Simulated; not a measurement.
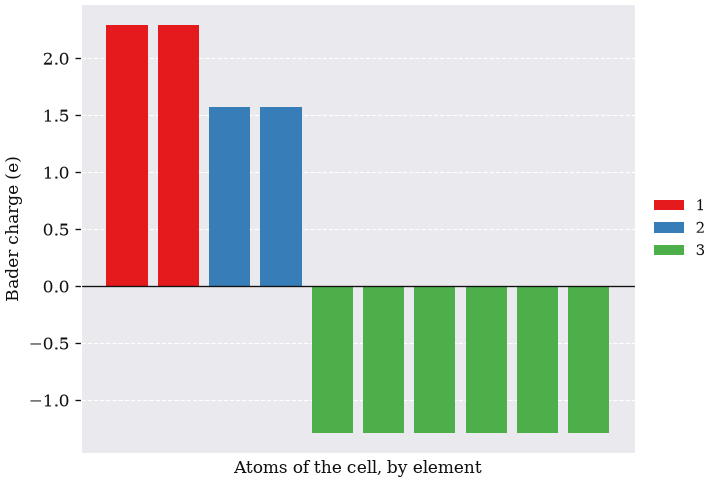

Bader charges of the atoms (positive: electrons lost).

Structure: BaTiO$_{3}$, space group R3m (No. 160), 10 atoms in the cell, a database entry, rescaled.

DFT with r2SCAN, PAW plane waves, spin-polarised, 5×5×3 k mesh, 500 eV cutoff.

Question: Which number is which element?

Answer: 1 is Ti; 2 is Ba; 3 is O. The Bader charges are Ti +2.30 e, Ba +1.57 e and O −1.29 e.

The atoms aren't at rest in this cell (largest force 0.3 eV/Å), so the relaxed material can differ. The run started without moments. The cell is at 8 GPa in this functional.

Timing: the run behind this (10 atoms in its input) took 2.3 min on 2 threads (processor not recorded). The program was a development build.
